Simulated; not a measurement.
# MgPd (Pm-3m): settings compared, part 2 of 2

The steps go on from the part before.

### Step 4. Relaxation of cell and atoms, PBE+D3(BJ)-ATM

input.yaml

```yaml
crystal:
  lattice:
    - [3.16, 0.0, 0.0]
    - [0.0, 3.16, 0.0]
    - [0.0, 0.0, 3.16]
  atoms:
    - { symbol: Pd, position: [0.5, 0.5, 0.5] }
    - { symbol: Mg, position: [0.0, 0.0, 0.0] }
hamiltonian:
  xc: pbe
  pseudopotentials: { kind: paw }
  dispersion: d3bjatm
kpoints:
  mp_grid: { grid: [8, 8, 8] }
scf:
  occupations: { method: fermi_dirac, width: 0.05 }
output:
  forces: true
  stress: true
  eigenvalues: true
relax:
  f_tol: 0.01
  max_steps: 40
  cell: { stress_tol: 0.05 }
```

Potentials or basis: built-in PAW.

Run with:

```bash
dft run input.yaml --threads 2 --pin off --max-ram 5632MiB --backend cpu --events-out ev --progress --plain --runs-dir out
```

The program printed:

```text
Warning: RAYON_NUM_THREADS=2 ignored (pool sized by the plan → 2); use --threads N
Engine: dft, x86_64-unknown-linux-gnu
Pseudopotentials: kind: paw
Pseudopotential: Pd, paw, valence charge 18, recommended cutoff 420 eV (normal), Pd.paw
Pseudopotential: Mg, paw, valence charge 10, recommended cutoff 420 eV (normal), Mg.paw
Functional definition: PBE
  parameter kappa = 0.804
  parameter beta = 0.06672455060314922
  exchange = pbe_x(kappa = kappa, mu = beta*pi^2/3)
  correlation = pbe_c(beta = beta)
Crystal: 2 atoms, lattice volume = 31.554 Å³
Basis set: ecut = 420 eV, 619 PW (Γ), exchange–correlation on 48×48×48 points (8 copies of the dense FFT grid, shifted against one another)
Bands: 18, of which v1, the nominal top of the filled ones, is band 14 counted from 1 (13 counted from 0)
Symmetry: 48 space group operations
Space group: Pm-3m (ITA 221), of the structure as read, at distance tolerance 3.2e-5 Å
k-points: 35 of 512
Non-local potential: Pd, projectors of the file, l = 0: 2, l = 1: 2, l = 2: 2, l = 3: 1
Non-local potential: Mg, projectors of the file, l = 0: 3, l = 1: 2, l = 2: 1
PAW form: soft (Blöchl's): semilocal exchange-correlation on the pseudo side does not see the compensation charge
PAW one-centre angular grid: Pd, 590 points (default); XC on 64 Gauss nodes
PAW one-centre angular grid: Mg, 110 points (default); XC on 64 Gauss nodes
Initial density: superposition of atomic densities (neutral atoms: chi_scale 0, normalization atom), corrected by the library's trained network
Initial wavefunctions: pseudopotential atomic-orbital guess
Functional: x = pbe(κ = 0.804, μ = 0.2195149727645171), c = pbe(β = 0.06672455060314922)
SCF iter   1: F=—  HF=-8898.986896 eV  |F-HF|=—  |Δ(HF+E_count)|=         —  Δρ=2.02e-3  dr2=5.36e-4  ethr=1.77e-3  ⟨swp⟩=5.3  Hψ=2957  notcnv=0
preconditioner: auto → none  [metal: Δε(μ)=0.110 eV  Ē_g=9.293 eV  σ=0.050 eV  W_gap=0.49  n_scr=6 (ndim 8)  ℏωp=22.9 eV  f_vac=0.000  D(μ)=1.18/eV (n_scr^D=6)  sad-step TF]
SCF iter   2: F=—  HF=-8898.987447 eV  |F-HF|=—  |Δ(HF+E_count)|=   5.51e-4  Δρ=1.07e-3  dr2=2.33e-4  ethr=1.91e-6  ⟨swp⟩=1.7  Hψ=1061  notcnv=0
SCF iter   3: F=—  HF=-8898.987404 eV  |F-HF|=—  |Δ(HF+E_count)|=   4.23e-5  Δρ=1.31e-4  dr2=3.52e-6  ethr=8.32e-7  ⟨swp⟩=2.1  Hψ=732  notcnv=0
[... 51 lines left out ...]
relax step   4: F+E_penalty+E_count = -8898.98937359 eV  Δ(F+E_penalty+E_count) = +1.063e-4 eV  max|allowed force component| = 4.289e-30 eV/Å  Δτ_max = 0.0000 Å  P = -0.003 GPa  Ω = 31.114 Å³  stress off target by 3.09e-3 GPa  SCF on the basis re-selected at this cell (its energy is not comparable with the rows above)  (9 SCF iters)
basis re-selected at this cell: Δ(F+E_penalty+E_count) = +1.063e-4 eV, ΔP = +0.006 GPa vs the last step (what re-selecting the basis moved, of the pressure what is left beyond the Pulay correction that the steps carried, after the strain that the cell walked since its last selection, with what the two solves' SCF thresholds leave and, on support functions, any second-order correction that the steps lacked; it is no measure of the basis error at this ecutwfc). This SCF's stress stands 3.09e-3 GPa from its target on what of the cell is left free (relax.cell.stress_tol is 5.00e-2 GPa) and its largest allowed force component is 4.29e-30 eV/Å (relax.f_tol is 1.00e-2 eV/Å): within both
SCF converged after 9 iterations
Free energy (F): -8898.989374 eV
Harris-Foulkes:  -8898.989374 eV  (|F-HF|=1.82e-12)
Internal energy: -8898.979520 eV  (E = F + TS)
E sigma→0 (E₀):  -8898.984447 eV
Entropy (-TS):   -0.009854 eV (-4.927 meV/atom)
Fermi energy:    13.887256 eV
--- Per-component energies (eV) ---
  E_band       = -518.268040
  E_kinetic    = 593.063438
  E_local      = -3478.277890  (includes V_loc(G=0)·N_el)
  E_nonlocal   = 312.037812
  E_hartree    = 1331.653488
  E_xc         = -199.224011
  E_vxc        = -251.072694  (∫ρ·V_xc dr)
  E_paw        = -4042.596470  (= ΣΔE_a)
  E_vpaw       = -357.325854  (= ΣTr[D̂ρ^β])
  E_aug_tail   = 0.000173  (compensation charges beyond the density's cutoff)
  E_ewald      = -3414.725163
  E_disp       = -0.910896  (pairwise vdW)
  E_smearing   = -0.009854  (= −TS)
  E_closure    = 0.000000  (closes the sum)
  Σ components = -8898.989374   (vs F -8898.989374, Δ=0.00e0)
--- Forces (eV/Å), atoms counted from 1 ---
  atom   1  Pd     0.00000000     0.00000000     0.00000000
  atom   2  Mg     0.00000000    -0.00000000    -0.00000000
  max |Σ_I F_I| component: 8.38e-30 eV/Å
--- Stress (GPa, compression-positive) ---
       -0.003086       0.000000      -0.000000
        0.000000      -0.003086       0.000000
       -0.000000       0.000000      -0.003086
  P = ⅓ Tr σ = -0.0031 GPa (-0.031 kbar)
--- Band table (eV; the first three rows and the last of 35) ---
  k-point 0: bands = ["-70.5079", "-61.0882", "-36.2318", "-36.2318", "-36.2318", "-27.8338", "-27.8338", "-27.8338", "6.2358", "9.8421", "9.8421", "11.8658", "11.8658", "11.8658", "21.0556", "21.0556", "21.0556", "23.8155"]
  k-point 1: bands = ["-70.5075", "-61.0880", "-36.2391", "-36.2311", "-36.2311", "-27.8372", "-27.8337", "-27.8337", "6.4973", "9.8937", "9.9513", "11.7374", "11.7374", "11.8804", "19.2484", "21.4106", "21.4106", "23.6174"]
  k-point 2: bands = ["-70.5065", "-61.0876", "-36.2567", "-36.2296", "-36.2296", "-27.8453", "-27.8335", "-27.8335", "7.2366", "10.0224", "10.2174", "11.4497", "11.4497", "11.9161", "16.7038", "22.3554", "22.3554", "23.1328"]
  k-point 34: bands = ["-70.4997", "-61.0845", "-36.2722", "-36.2722", "-36.2722", "-27.8526", "-27.8526", "-27.8526", "9.6622", "9.6622", "9.6622", "12.6367", "12.6367", "17.3937", "17.3937", "17.3937", "20.3344", "21.1374"]
--- Relaxed structure (3 steps of the walk, 3 accepted, 1 SCFs on fresh bases) ---
  F+E_penalty+E_count = -8898.98937359 eV   max|allowed force component| = 4.289e-30 eV/Å   (the final SCF, on the basis selected at the relaxed cell)
  cell:  # Å, volume = 31.1137 Å³
    - [3.1452180905592866, -3.209883240645393e-35, -3.2098832406453934e-35]
    - [-3.209883240645393e-35, 3.1452180905592866, 0.0]
    - [-9.629649721936178e-35, 0.0, 3.1452180905592866]
  atoms:
    - { symbol: Pd, position: [0.5, 0.5, 0.5] }
    - { symbol: Mg, position: [-3.45367184120127e-34, 1.269732294558633e-34, 1.3857777534857762e-47] }
```

Run time: 2.1 s. Hardware: 2 threads of Intel Xeon 6975P-C (Granite Rapids), shared host; peak memory 0.32 GiB.

What came out:

```
Free energy                            : -8898.9894 eV
Relaxed volume                         : 15.56 Å³/atom
Relaxed cell                           : a = 3.145 Å, b = 3.145 Å, c = 3.145 Å, α = 90.00°, β = 90.00°, γ = 90.00°
Space group after relaxing (to 0.05 Å) : Pm-3m (No. 221)
Energy gained by relaxing              : 1.0 meV/atom
Ionic steps                            : 4
Pressure after relaxing                : 0.0 GPa
Band gap on the k mesh                 : none (metal or under the smearing width)
```

The path:
```tsv
step	energy change (eV)	largest force (eV/Å)	volume (Å³)
1	0.0000	0.0000	31.55
2	-0.0020	0.0000	31.01
3	-0.0021	0.0000	31.11
4	-0.0020	0.0000	31.11
```

Final structure:
```
Pd Mg
1.0
     3.14522    0.00000    0.00000
     0.00000    3.14522    0.00000
     0.00000    0.00000    3.14522
Pd Mg
1 1
Cartesian
  1.5726 1.5726 1.5726
  0.0000 0.0000 0.0000
```

Levels at points of the mesh, in eV from the Fermi level:
```
              k point  band 10  band 11  band 12  band 13  band 14  band 15  band 16  band 17  band 18
   (0.00, 0.00, 0.00)    -4.05    -4.05    -2.02    -2.02    -2.02     7.17     7.17     7.17     9.93
  (0.00, 0.00, -0.50)    -3.67    -3.41    -2.80    -2.80    -1.92    -0.21     8.55    10.52    10.52
 (0.00, -0.50, -0.50)    -3.71    -2.68    -2.68    -1.30    -0.21    -0.21     2.77     5.33    13.42
(-0.50, -0.50, -0.50)    -4.23    -4.23    -1.25    -1.25     3.51     3.51     3.51     6.45     7.25
```

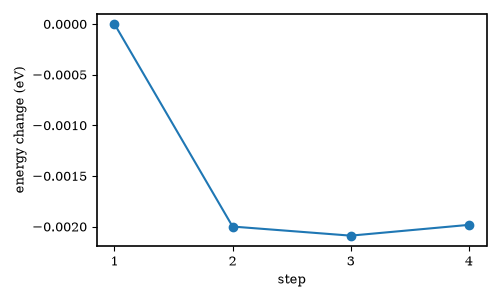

Energy along the run.

Caveat: the plane-wave basis is chosen anew once the cell has moved, so the energies of steps on either side of that aren't comparable; pairwise dispersion overbinds metals, which lowers pressure and volume.

### Step 5. Relaxation of cell and atoms, PBE+D4

Edit input.yaml of step 4 so:

```diff
@@ -11,3 +11,3 @@
   pseudopotentials: { kind: paw }
-  dispersion: d3bjatm
+  dispersion: d4
 kpoints:
```

Run with:

```bash
dft run input.yaml --threads 2 --pin off --max-ram 5632MiB --backend cpu --events-out ev --progress --plain --runs-dir out
```

It took 1.6 s on 2 threads of Intel Xeon 6975P-C (Granite Rapids), shared host; peak memory 0.33 GiB.

It converged, with:

```
Free energy                            : -8898.6019 eV
Relaxed volume                         : 15.82 Å³/atom
Relaxed cell                           : a = 3.163 Å, b = 3.163 Å, c = 3.163 Å, α = 90.00°, β = 90.00°, γ = 90.00°
Space group after relaxing (to 0.05 Å) : Pm-3m (No. 221)
Energy gained by relaxing              : 0.0 meV/atom
Ionic steps                            : 3
Pressure after relaxing                : 0.0 GPa
Band gap on the k mesh                 : none (metal or under the smearing width)
```

Final structure:
```xyz
2
Lattice="3.1627 0.0000 0.0000 0.0000 3.1627 0.0000 0.0000 0.0000 3.1627" Properties=species:S:1:pos:R:3 pbc="T T T"
Pd    1.5814    1.5814    1.5814
Mg    0.0000    0.0000    0.0000
```

Levels at points of the mesh, in eV from the Fermi level:
```csv
k point,band 10,band 11,band 12,band 13,band 14,band 15,band 16,band 17,band 18
"(0.00, 0.00, 0.00)",-3.96,-3.96,-1.99,-1.99,-1.99,7.09,7.09,7.09,9.85
"(0.00, 0.00, -0.50)",-3.59,-3.37,-2.75,-2.75,-1.89,-0.22,8.54,10.44,10.44
"(0.00, -0.50, -0.50)",-3.63,-2.63,-2.63,-1.28,-0.19,-0.19,2.72,5.22,13.27
"(-0.50, -0.50, -0.50)",-4.14,-4.14,-1.24,-1.24,3.50,3.50,3.50,6.33,7.15
```

Caveat: the plane-wave basis is chosen anew once the cell has moved, so the energies of steps on either side of that aren't comparable; pairwise dispersion overbinds metals, which lowers pressure and volume.

### Step 6. The runs side by side

```tsv
level	gap on the mesh (eV)	pressure (GPa)	relaxed volume (Å³/atom)
PBE	none	0.0	16.23
PBE+D3(BJ)	none	0.0	15.37
PBE+D3(BJ)-ATM	none	0.0	15.56
PBE+D4	none	0.0	15.82
```

Alike in all rows: task relaxation of cell and atoms; potentials or basis built-in PAW; no spin polarisation; cell relaxed; k mesh 8 × 8 × 8; cutoff (eV) 420; smearing fermi-dirac 0.05 eV.

Caveats: the plane-wave basis is chosen anew once the cell has moved, so the energies of steps on either side of that aren't comparable; pairwise dispersion overbinds metals, which lowers pressure and volume (some runs).

Absolute energies hang on the potentials; compare differences alone.
